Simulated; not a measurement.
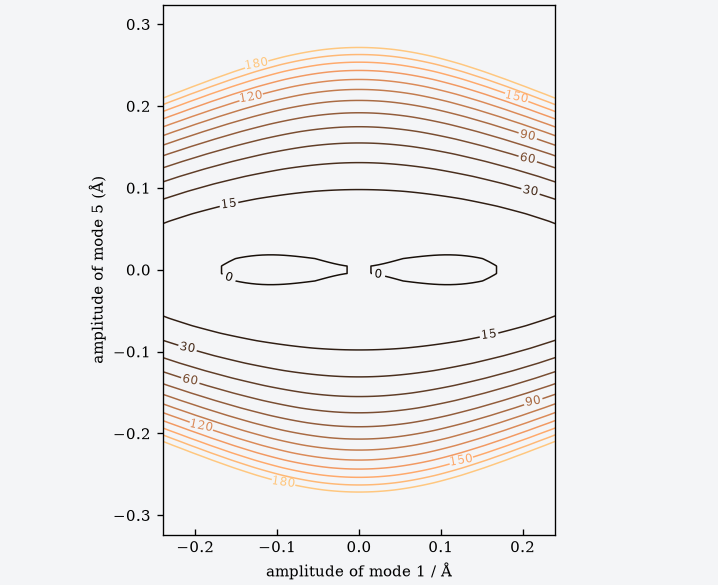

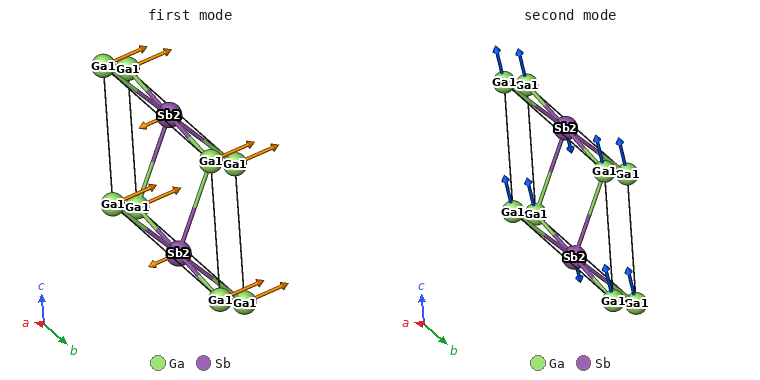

Energy landscape of GaSb (Immm, No. 71; 2 atoms in the cell). The energy is mapped over two normal modes frozen in (zone-centre modes of the 2-atom cell of this scan). Coordinates scanned: (1) amplitude of mode 1 (20i cm⁻¹), largest displacement; (2) amplitude of mode 5 (84 cm⁻¹), largest displacement. Nothing is relaxed (the cell and all other modes fixed). The scan uses a 7 × 7 grid; 16 points were computed and 33 follow by symmetry. Points are written as (first, second). Energies are in meV per cell, from the relaxed high-symmetry cell. Level of theory: DFT PBE, scalar-relativistic, plane waves, PAW. Settings: cutoff 420 eV, k-mesh 16×16×16, gaussian smearing 0.15 eV, no spin polarisation.

In the figure: contour lines labelled in meV (none above 180). Between grid points the surface is interpolated. The second picture is the reference structure; its two panels give the patterns of the first and the second mode as arrows.

### Summarise what can be read from the map.

The lowest grid point is at (−0.08 Å, 0.000 Å), −0.41 meV from the relaxed high-symmetry cell; the map holds 2 wells of about this depth. It is the only kind of minimum in the scanned range. The highest grid point, (−0.24 Å, −0.324 Å), lies 514 meV above the lowest.

Each point was launched as `dft run input.yaml --threads 2 --pin off --max-ram 4096MiB --backend cpu --events-out ev --progress --plain --runs-dir out`. The whole map (16 points run) took 19 min on 2 threads of Arm Neoverse N1, with other jobs on the host.

PAW datasets: the set soft_1.
